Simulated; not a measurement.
# CoO2: what changed settings do

Aim: change settings of a sound input for CoO2 at random, sound and unsound, see how each run ends, and step back from each failure until it runs.

Computed with an electronic-structure code (DFT PBE, scalar-relativistic, plane waves, PAW for the reference; the trials change it, as their inputs show, unless a step's input says otherwise).

4 further runs of the same task are left out: 2 that didn't finish, 2 set aside as unsound or not needed.

## 1. The structure to begin with

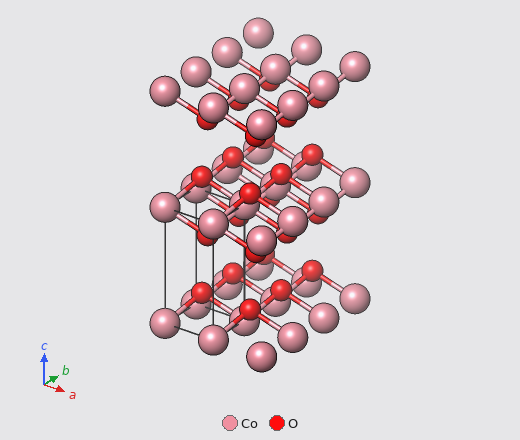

Start, viewed slightly off an axis; cobalt pink, oxygen red. 2×3×2 cells are drawn. Atoms on the faces are drawn again on the opposite ones.

As a file:

```cif
data_structure
_symmetry_space_group_name_H-M 'P-3m1'
_symmetry_Int_Tables_number 164
_cell_length_a 2.8208
_cell_length_b 2.8208
_cell_length_c 4.2403
_cell_angle_alpha 90.000
_cell_angle_beta 90.000
_cell_angle_gamma 120.000
_cell_volume 29.22
loop_
_atom_site_label
_atom_site_type_symbol
_atom_site_symmetry_multiplicity
_atom_site_Wyckoff_symbol
_atom_site_fract_x
_atom_site_fract_y
_atom_site_fract_z
_atom_site_occupancy
Co1 Co 1 a 0.00000 0.00000 0.00000 1
O1 O 2 d 0.33333 0.66667 0.20000 1
```

The structure comes from the Crystallography Open Database; it is used as listed.

## 2. The reference input

input.yaml reads:

```yaml
crystal:
  lattice:
    - [2.8207980692, 0.0, 0.0]
    - [-1.4103990346, 2.4428827869, 0.0]
    - [0.0, 0.0, 4.2403]
  atoms:
    - { symbol: Co, position: [0.0, 0.0, 0.0], spin: 3.0 }
    - { symbol: O, position: [0.3333333333, 0.6666666667, 0.2] }
    - { symbol: O, position: [0.6666666667, 0.3333333333, 0.8] }
basis:
  ecutwfc: 420
kpoints:
  mp_grid: { grid: [6, 6, 4] }
hamiltonian:
  xc: pbe
scf:
  occupations: { method: gaussian, width: 0.1 }
  lower_state_search: "off"
output:
  forces: true
  stress: true
  eigenvalues: true
  populations: true
magnetization:
  spin_polarized: true
```

It was run beforehand and gave: -2086.1800 eV/atom at zero smearing, pressure 13.50 GPa, largest force 1.401 eV/Å, no gap on the mesh, site moments Co +0.46, O +0.08 (×2) μB, in 18 SCF cycles and 8.2 s.

The inputs are trials, many of them unsound on purpose. Their numbers show the effect of the settings and aren't properties of the material. Energies are extrapolated to zero smearing. Many trials also carry a cap on SCF cycles, which stays when other changes are undone.

## 3. Trial 1

input.yaml, as its differences from that of step 2:

```diff
@@ -6,3 +6,3 @@
   atoms:
-    - { symbol: Co, position: [0.0, 0.0, 0.0], spin: 3.0 }
+    - { symbol: Co, position: [0.0, 0.0, 0.0], spin: 0.51 }
     - { symbol: O, position: [0.3333333333, 0.6666666667, 0.2] }
@@ -12,3 +12,4 @@
 kpoints:
-  mp_grid: { grid: [6, 6, 4] }
+  mp_grid: { kspacing: 0.8 }
+  band_path: { path: [[0, 0, 0], [0.5, 0, 0], [0.5, 0.5, 0.5]], npoints: 8 }
 hamiltonian:
@@ -18,2 +19,3 @@
   lower_state_search: "off"
+  max_iter: 60
 output:
```

Started as:

```sh
$ dft run input.yaml --threads 1 --pin off --max-ram 1331MiB --backend cpu --events-out ev --progress --plain --runs-dir out
```

Log, cut to the lines that bear on the results:

```text
[...]
NSCF: frozen V_eff on 17 k-points
SCF converged after 18 iterations
Magnetization: 0.9169 μB (14.9585 up, 14.0415 down)
Absolute magnetization: 0.9285 μB (∫|ρ↑−ρ↓|, with the PAW one-centre terms)
Spin contamination: 0.0023 ħ² per cell (⟨S²⟩ above its minimum at these occupations)
Per-site moments (μB) at R_I (Å): [(0.6123278666997952, 0.7574185610952737), (0.11143943949046282, 0.7574185610952738), (0.11143943949046295, 0.7574185610952737)]
Free energy (F): -6258.553234 eV
[...]
E sigma→0 (E₀):  -6258.548920 eV
Entropy (-TS):   -0.008629 eV (-2.876 meV/atom)
Fermi energy:    8.787939 eV
[...]
--- Forces (eV/Å), atoms counted from 1 ---
  atom   1  Co    -0.00000000    -0.00000000     0.00000000
  atom   2  O     -0.00000000     0.00000000     1.34618941
  atom   3  O      0.00000000    -0.00000000    -1.34618941
[...]
--- Stress (GPa, compression-positive) ---
       13.328265      -0.000000      -0.000000
       -0.000000      13.328265      -0.000000
       -0.000000       0.000000      15.419312
  P = ⅓ Tr σ = 14.0253 GPa (140.253 kbar)
--- Band table (eV; the first three rows and the last of 16) ---
  k-point 0 ↑: bands = ["-87.3020", "-50.5632", "-50.5632", "-50.4374", "-11.6109", "-8.4692", "2.4383", "2.5179", "2.5179", "6.8537", "6.8537", "7.3147", "7.3147", "7.7114", "8.7326", "11.7141", "11.7141", "16.7036", "19.9137"]
[...]
--- Löwdin populations: 3 sites ---
  site symbol       q [e]    m [muB]
     0     Co     15.7832     0.6192
     1      O      6.5563     0.1479
     2      O      6.5563     0.1479
  spilling = 0.003595 (of n_electrons = 29.000000)
```

Wall time 6.1 s (1 thread of an x86-64 CPU, shared host); peak memory 0.28 GiB.

The run converges in 18 SCF iterations on 8 irreducible k-points: energy 2.93 meV per atom below the reference, pressure 14.03 GPa, largest force 1.346 eV/Å, no gap on the mesh, cell moment 0.92 μB.

## 4. Trial 2

input.yaml, as its differences from that of step 2:

```diff
@@ -6,3 +6,3 @@
   atoms:
-    - { symbol: Co, position: [0.0, 0.0, 0.0], spin: 3.0 }
+    - { symbol: Co, position: [0.0, 0.0, 0.0], spin: 0.51 }
     - { symbol: O, position: [0.3333333333, 0.6666666667, 0.2] }
@@ -12,8 +12,9 @@
 kpoints:
-  mp_grid: { grid: [6, 6, 4] }
+  mp_grid: { grid: [1, 5, 3], shift: [0, 0, 0.5] }
 hamiltonian:
-  xc: pbe
+  xc: lda
 scf:
   occupations: { method: gaussian, width: 0.1 }
-  lower_state_search: "off"
+  lower_state_search: standard
+  max_iter: 100
 output:
```

Started as:

```sh
$ dft run input.yaml --threads 1 --pin off --max-ram 1331MiB --backend cpu --events-out ev --progress --plain --runs-dir out
```

Log, cut to the lines that bear on the results:

```text
Warning: crystal.symmetry: narrowed to the stabiliser of the k-point mesh — unitary ops 12 → 4; excluded 8 operations that carry a point of the 1×5×3 mesh (shift [0, 0, 0.5]) off the mesh (the run samples exactly the mesh kpoints.mp_grid names, as under crystal.symmetry.detect: false, and [...]
Warning: RAYON_NUM_THREADS=1 ignored (pool sized by the plan → 1); use --threads N
[...]
Pseudopotentials: kind: paw
Pseudopotential: Co, paw, valence charge 17, recommended cutoff 420 eV (normal), Co.paw
Pseudopotential: O, paw, valence charge 6, recommended cutoff 420 eV (normal), O.paw
Functional definition: SPW92
[...]
Crystal: 3 atoms, lattice volume = 29.219 Å³
Basis set: ecut = 420 eV, 579 PW (Γ)
Bands: 19, of which v1, the nominal top of the filled ones, is band 15 counted from 1 (14 counted from 0)
Symmetry: 4 space group operations
k-points: 8 of 15
[...]
Starting moments: Σ|m| = 0.51 μB on 1 of 3 sites
[...]
Free energy (F): -6170.008042 eV
[...]
E sigma→0 (E₀):  -6170.003831 eV
Entropy (-TS):   -0.008420 eV (-2.807 meV/atom)
Fermi energy:    8.730101 eV
[...]
--- Forces (eV/Å), atoms counted from 1 ---
  atom   1  Co    -0.00000000     0.00000000     0.00000000
  atom   2  O      0.00000000     0.41216018    -0.58261020
  atom   3  O     -0.00000000    -0.41216018     0.58261020
[...]
--- Stress (GPa, compression-positive) ---
       -1.000995      -0.000000       0.000000
       -0.000000      -8.283667       3.451756
        0.000000       3.451758      -3.969872
  P = ⅓ Tr σ = -4.4182 GPa (-44.182 kbar)
--- Band table (eV; the first three rows and the last of 16) ---
  k-point 0 ↑: bands = ["-86.4814", "-50.3157", "-50.0802", "-49.9496", "-11.4428", "-8.3288", "2.2999", "2.3400", "2.4265", "6.8883", "7.0581", "7.1290", "7.1373", "7.2694", "8.8039", "11.5418", "11.5770", "16.5112", "19.3650"]
[...]
--- Löwdin populations: 3 sites ---
  site symbol       q [e]    m [muB]
     0     Co     16.0466     0.1435
     1      O      6.4251     0.0229
     2      O      6.4251     0.0229
  spilling = 0.003562 (of n_electrons = 29.000000)
```

It took 3.7 s on 1 thread of an x86-64 CPU, shared host; peak memory 0.3 GiB.

The run converges in 12 SCF iterations on 8 irreducible k-points: pressure -4.42 GPa, largest force 0.714 eV/Å, no gap on the mesh, cell moment 0.19 μB. It warns that the mesh lowers the symmetry.

## 5. Trial 3

input.yaml reads:

```yaml
crystal:
  lattice:
    - [2.5235369713, 0.0, 0.0]
    - [-1.2617684857, 2.1854471246, 0.0]
    - [0.0, 0.0, 3.7934490726]
  atoms:
    - { symbol: Co, position: [0.0, 0.0, 0.0], spin: 0.51 }
    - { symbol: O, position: [0.3333333333, 0.6666666667, 0.2] }
    - { symbol: O, position: [0.6666666667, 0.3333333333, 0.8] }
basis:
  ecutwfc: 420
kpoints:
  mp_grid: { kspacing: 0.67 }
hamiltonian:
  xc: pbe
scf:
  occupations: { method: gaussian, width: 0.1 }
  lower_state_search: "off"
output:
  forces: true
  stress: true
  eigenvalues: true
  populations: true
  dos: {}
magnetization:
  spin_polarized: true
```

Started as:

```sh
$ dft run input.yaml --threads 1 --pin off --max-ram 1331MiB --backend cpu --events-out ev --progress --plain --runs-dir out
```

Log:

```text
Warning: RAYON_NUM_THREADS=1 ignored (pool sized by the plan → 1); use --threads N
Engine: dft, x86_64-unknown-linux-gnu
Pseudopotentials: kind: paw
Pseudopotential: Co, paw, valence charge 17, recommended cutoff 420 eV (normal), Co.paw
Pseudopotential: O, paw, valence charge 6, recommended cutoff 420 eV (normal), O.paw
Functional definition: PBE
  parameter kappa = 0.804
  parameter beta = 0.06672455060314922
  exchange = pbe_x(kappa = kappa, mu = beta*pi^2/3)
  correlation = pbe_c(beta = beta)
Crystal: 3 atoms, lattice volume = 20.921 Å³
Basis set: ecut = 420 eV, 439 PW (Γ), exchange–correlation on 36×36×54 points (8 copies of the dense FFT grid, shifted against one another)
Bands: 19, of which v1, the nominal top of the filled ones, is band 15 counted from 1 (14 counted from 0)
Symmetry: 12 space group operations
Space group: P-3m1 (ITA 164), of the structure as read, at distance tolerance 2.8e-5 Å
Magnetic group: BNS 164.85 (UNI 1315), of the structure as read, at distance tolerance 2.8e-5 Å
k-points: 12 of 75
Non-local potential: Co, projectors of the file, l = 0: 3, l = 1: 2, l = 2: 3, l = 3: 1
Non-local potential: O, projectors of the file, l = 0: 2, l = 1: 2, l = 2: 1
PAW form: soft (Blöchl's): semilocal exchange-correlation on the pseudo side does not see the compensation charge
PAW one-centre angular grid: Co, 590 points (default); XC on 64 Gauss nodes
PAW one-centre angular grid: O, 110 points (default); XC on 64 Gauss nodes
Initial density: superposition of atomic densities (chi_scale 0.1, normalization cell, long waves kept (reshape's long-wave potential 0.04 eV rms))
Starting moments: Σ|m| = 0.51 μB on 1 of 3 sites
Initial wavefunctions: pseudopotential atomic-orbital guess
Functional: x = pbe(κ = 0.804, μ = 0.2195149727645171), c = pbe(β = 0.06672455060314922)
SCF iter   1: F=—  HF=-6256.558537 eV  |F-HF|=—  |Δ(HF+E_count)|=         —  Δρ=1.73e-1 (↑1.12e-1 ↓1.73e-1)  dr2=1.36e1  dr2_m=2.04e-1  M=0.184 μB ∫|m|=0.190 μB  β_m=0.30  ethr=3.10e-3  ⟨swp⟩=6.5  Hψ=2280  notcnv=0
preconditioner: auto → none  [metal: Δε(μ)=0.054 eV  Ē_g=16.392 eV  σ=0.100 eV  W_gap=0.30  n_scr=8 (ndim 8)  ℏωp=37.2 eV  f_vac=0.000  D(μ)=2.02/eV (n_scr^D=22)  sad-step TF]
SCF iter   2: F=—  HF=-6255.059088 eV  |F-HF|=—  |Δ(HF+E_count)|=    1.50e0  Δρ=6.86e-2 (↑6.86e-2 ↓5.37e-2)  dr2=1.85e0  dr2_m=5.74e-2  M=0.252 μB ∫|m|=0.253 μB  β_m=0.30  ethr=3.10e-3  ⟨swp⟩=3.3  Hψ=1173  notcnv=0  defer=6
SCF iter   3: F=—  HF=-6254.517958 eV  |F-HF|=—  |Δ(HF+E_count)|=   5.41e-1  Δρ=3.34e-2 (↑3.34e-2 ↓2.99e-2)  dr2=4.19e-1  dr2_m=3.82e-2  M=0.241 μB ∫|m|=0.242 μB  β_m=0.30  ethr=3.10e-3  ⟨swp⟩=2.8  Hψ=935  notcnv=0  defer=8
SCF iter   4: F=—  HF=-6254.435396 eV  |F-HF|=—  |Δ(HF+E_count)|=   8.26e-2  Δρ=1.86e-2 (↑1.86e-2 ↓1.38e-2)  dr2=2.90e-2  dr2_m=2.21e-2  M=0.235 μB ∫|m|=0.236 μB  β_m=0.30  ethr=1.44e-3  ⟨swp⟩=3.0  Hψ=826  notcnv=0  defer=8
SCF iter   5: F=—  HF=-6254.469146 eV  |F-HF|=—  |Δ(HF+E_count)|=   3.37e-2  Δρ=1.62e-2 (↑1.62e-2 ↓3.37e-3)  dr2=3.46e-2  dr2_m=1.46e-2  M=0.224 μB ∫|m|=0.225 μB  β_m=0.30  ethr=9.98e-5  ⟨swp⟩=2.0  Hψ=1070  notcnv=0  defer=7
SCF iter   6: F=—  HF=-6254.469555 eV  |F-HF|=—  |Δ(HF+E_count)|=   4.09e-4  Δρ=1.07e-2 (↑1.07e-2 ↓4.44e-3)  dr2=7.90e-3  dr2_m=1.03e-2  M=0.216 μB ∫|m|=0.217 μB  β_m=0.30  ethr=9.98e-5  ⟨swp⟩=2.0  Hψ=529  notcnv=0  defer=7
SCF iter   7: F=—  HF=-6254.469664 eV  |F-HF|=—  |Δ(HF+E_count)|=   1.09e-4  Δρ=7.62e-3 (↑4.99e-3 ↓7.62e-3)  dr2=1.11e-3  dr2_m=7.51e-3  M=0.207 μB ∫|m|=0.209 μB  β_m=0.30  ethr=2.72e-5  ⟨swp⟩=2.4  Hψ=765  notcnv=0  defer=7
SCF iter   8: F=—  HF=-6254.470181 eV  |F-HF|=—  |Δ(HF+E_count)|=   5.17e-4  Δρ=5.64e-3 (↑4.92e-3 ↓5.64e-3)  dr2=9.38e-5  dr2_m=5.32e-3  M=0.200 μB ∫|m|=0.202 μB  β_m=0.30  ethr=3.81e-6  ⟨swp⟩=1.6  Hψ=493  notcnv=0  defer=7
Mixer restart at iter 8: flushing history
spin-set hold released at iteration 8 (site moments contracting): the magnetisation degrees of freedom join the quasi-Newton model from the next iteration; the mixer history was flushed
SCF iter   9: F=—  HF=-6254.470557 eV  |F-HF|=—  |Δ(HF+E_count)|=   3.76e-4  Δρ=4.56e-3 (↑4.56e-3 ↓4.41e-3)  dr2=1.08e-5  dr2_m=3.85e-3  M=0.194 μB ∫|m|=0.195 μB  β_m=0.47  ethr=3.23e-7  ⟨swp⟩=2.3  Hψ=705  notcnv=0  defer=7
[... 2 lines left out ...]
SCF iter  12: F=—  HF=-6254.471734 eV  |F-HF|=—  |Δ(HF+E_count)|=   4.40e-4  Δρ=1.04e-3 (↑1.04e-3 ↓7.76e-4)  dr2=6.16e-5  dr2_m=1.40e-4  M=0.126 μB ∫|m|=0.127 μB  β_m=0.85  ethr=3.71e-8  ⟨swp⟩=3.1  Hψ=975  notcnv=0  defer=7
SCF iter  13: F=—  HF=-6254.472074 eV  |F-HF|=—  |Δ(HF+E_count)|=   3.41e-4  Δρ=5.49e-4 (↑5.49e-4 ↓5.31e-4)  dr2=3.77e-5  dr2_m=4.29e-5  M=0.058 μB ∫|m|=0.059 μB  β_m=0.93  ethr=3.71e-8  ⟨swp⟩=3.0  Hψ=981  notcnv=0  defer=7
SCF iter  14: F=—  HF=-6254.472172 eV  |F-HF|=—  |Δ(HF+E_count)|=   9.77e-5  Δρ=3.92e-4 (↑3.92e-4 ↓3.58e-4)  dr2=6.45e-5  dr2_m=4.16e-6  M=0.015 μB ∫|m|=0.015 μB  β_m=0.96  ethr=3.71e-8  ⟨swp⟩=3.0  Hψ=961  notcnv=0  defer=7
SCF iter  15: F=—  HF=-6254.472171 eV  |F-HF|=—  |Δ(HF+E_count)|=   1.54e-6  Δρ=1.54e-4 (↑1.46e-4 ↓1.54e-4)  dr2=1.12e-5  dr2_m=1.94e-7  M=0.004 μB ∫|m|=0.004 μB  β_m=0.80  ethr=3.71e-8  ⟨swp⟩=2.1  Hψ=696  notcnv=0  defer=7
SCF iter  16: F=—  HF=-6254.472169 eV  |F-HF|=—  |Δ(HF+E_count)|=   1.82e-6  Δρ=2.30e-5 (↑1.89e-5 ↓2.30e-5)  dr2=2.05e-7  dr2_m=7.72e-9  M=-0.000 μB ∫|m|=0.000 μB  β_m=0.78  ethr=3.71e-8  ⟨swp⟩=1.8  Hψ=594  notcnv=0  defer=7
iter 17 did not close the SCF: its close was put off for a magnetic moment that had not settled (scf_convergence_deferred on its scf_iter line)
SCF iter  17: F=-6254.472169 eV  HF=-6254.472169 eV  |F-HF|=1.13e-9  |Δ(HF+E_count)|=   1.67e-8  Δρ=3.16e-6 (↑3.16e-6 ↓2.85e-6)  dr2=2.29e-9  dr2_m=1.31e-9  M=-0.000 μB ∫|m|=0.000 μB  β_m=0.85  ethr=3.45e-10  ⟨swp⟩=7.2  Hψ=2070  notcnv=0
iter 18 did not close the SCF: its close was put off for a magnetic moment that had not settled (scf_convergence_deferred on its scf_iter line)
SCF iter  18: F=-6254.472169 eV  HF=-6254.472169 eV  |F-HF|=4.33e-10  |Δ(HF+E_count)|=   1.54e-9  Δρ=1.41e-6 (↑1.41e-6 ↓1.22e-6)  dr2=5.39e-10  dr2_m=1.29e-10  M=-0.000 μB ∫|m|=0.000 μB  β_m=0.89  ethr=7.89e-12  ⟨swp⟩=1.6  Hψ=1233  notcnv=0
SCF iter  19: F=-6254.472169 eV  HF=-6254.472169 eV  |F-HF|=3.64e-11  |Δ(HF+E_count)|=  5.00e-11  Δρ=3.84e-7 (↑3.36e-7 ↓3.84e-7)  dr2=4.66e-11  dr2_m=1.11e-11  M=-0.000 μB ∫|m|=0.000 μB  ethr=1.86e-12  ⟨swp⟩=1.0  Hψ=1227  notcnv=0
WARN: the starting moments were not kept: the SCF closed with an absolute magnetisation of 3.6e-5 μB, where they sum to 0.51 μB in size (1 site). That is at most 0.1 of that sum. Measured as dr2_m measures the in/out step, that magnetisation stands 1.7e-9 eV from none, at or under the dr2_threshold of 1.0e-7 eV: it is no larger than a step whose dr2_m would equal this threshold. The system may hold no moment; this SCF shows only that its start led to no more than that. To try another start: raise the starting moments (crystal.atoms[].spin, magnetization.per_species, magnetization.initial_magnetization, or on a non-collinear deck that types none of these the spinor_matrix: blocks that start its atoms; where the total moment is fixed, keep their sum and leave initial_magnetization as it is; typed ones take the place of any that the run laid by itself, positive ones on a crystal's lanthanoids without a Hubbard term where scf.initial_density.shell_occupations: [] is typed) or, if the notice of its spin-set hold's release reads "site moments contracting" or "site moments show no strong build", lengthen the hold (scf.mixing.spin_hold: { on: { confirm: 4 } }). Each may lead to a state that holds a moment. A second SCF, from the converged charge density, with the starting moments and any scf.initial_density.shell_occupations laid on it anew, would have followed, and was not run: the deck does not ask for one (magnetization.retry_lost_moments is false, the default). To let it run, set magnetization.retry_lost_moments: true and run the deck again, where that key's refused combinations let it; where memory then withholds it, that run's warning says so.
SCF 1 converged in 19 iterations: F = -6254.472169 eV  dr2 = 4.66e-11
SCF converged after 19 iterations
Magnetization: -0.0000 μB (14.5000 up, 14.5000 down)
Absolute magnetization: 0.0000 μB (∫|ρ↑−ρ↓|, with the PAW one-centre terms)
Spin contamination: 0.0000 ħ² per cell (⟨S²⟩ above its minimum at these occupations)
Per-site moments (μB) at R_I (Å): [(-2.0518680727687278e-5, 0.6776003438758796), (-5.565921700521956e-6, 0.6776003438758796), (-5.565921700506002e-6, 0.6776003438758796)]
Free energy (F): -6254.472169 eV
Harris-Foulkes:  -6254.472169 eV  (|F-HF|=3.64e-11)
Internal energy: -6254.460928 eV  (E = F + TS)
E sigma→0 (E₀):  -6254.466548 eV
Entropy (-TS):   -0.011241 eV (-3.747 meV/atom)
Fermi energy:    15.514280 eV
--- Per-component energies (eV) ---
  E_band       = -267.575005
  E_kinetic    = 833.130786
  E_local      = -4531.352581  (includes V_loc(G=0)·N_el)
  E_nonlocal   = 555.146771
  E_hartree    = 1919.581655
  E_xc         = -313.077174
  E_vxc        = -402.597233  (∫ρ·V_xc dr)
  E_paw        = -1832.968708  (= ΣΔE_a)
  E_vpaw       = -561.070676  (= ΣTr[D̂ρ^β])
  E_aug_tail   = 0.004882  (compensation charges beyond the density's cutoff)
  E_ewald      = -2884.926559
  E_smearing   = -0.011241  (= −TS)
  E_closure    = -0.000000  (closes the sum)
  Σ components = -6254.472169   (vs F -6254.472169, Δ=0.00e0)
--- Forces (eV/Å), atoms counted from 1 ---
  atom   1  Co     0.00000000    -0.00000000     0.00000000
  atom   2  O      0.00000000    -0.00000000    10.18106456
  atom   3  O     -0.00000000     0.00000000   -10.18106456
  max |Σ_I F_I| component: 1.85e-17 eV/Å
--- Stress (GPa, compression-positive) ---
      219.552276      -0.000000       0.000000
       -0.000000     219.552276      -0.000000
        0.000000      -0.000000     132.935928
  P = ⅓ Tr σ = 190.6802 GPa (1906.802 kbar)
--- Band table (eV; the first three rows and the last of 24) ---
  k-point 0 ↑: bands = ["-81.0548", "-44.4021", "-44.4021", "-44.2147", "-8.3765", "-2.9454", "6.1364", "6.2326", "6.2326", "12.8699", "12.8699", "13.4668", "13.4668", "13.7356", "16.0635", "20.1658", "20.1658", "26.1957", "28.3721"]
  k-point 1 ↑: bands = ["-81.0546", "-44.4020", "-44.4020", "-44.2155", "-8.1598", "-3.5231", "6.2559", "6.2559", "7.4584", "11.9958", "12.8530", "12.8530", "13.3835", "13.3835", "16.5887", "20.2748", "20.2748", "27.4068", "29.2448"]
  k-point 2 ↑: bands = ["-81.0398", "-44.5210", "-44.4285", "-44.1962", "-7.4810", "-3.4772", "6.3905", "6.8548", "7.0527", "10.1105", "11.1859", "13.5738", "14.6897", "14.9733", "15.7405", "18.9191", "19.7765", "27.4591", "30.2290"]
  k-point 11 ↓: bands = ["-81.0084", "-44.7003", "-44.5530", "-44.1576", "-4.8570", "-4.6091", "5.7530", "6.8026", "8.8367", "9.7706", "10.6844", "11.9661", "13.3753", "14.5037", "15.3470", "19.0412", "19.2705", "29.0222", "31.9376"]
--- Löwdin populations: 3 sites ---
  site symbol       q [e]    m [muB]
     0     Co     15.8543    -0.0000
     1      O      6.5201    -0.0000
     2      O      6.5201    -0.0000
  spilling = 0.003640 (of n_electrons = 29.000000)
```

Wall time 4.9 s (1 thread of an x86-64 CPU, shared host); peak memory 0.28 GiB.

The run converges in 19 SCF iterations on 12 irreducible k-points: energy 1.36 eV per atom above the reference, pressure 191 GPa, largest force 10.181 eV/Å, no gap on the mesh, cell moment 0.00 μB. It warns that the starting moments were lost.

[end of part 1 of 2]
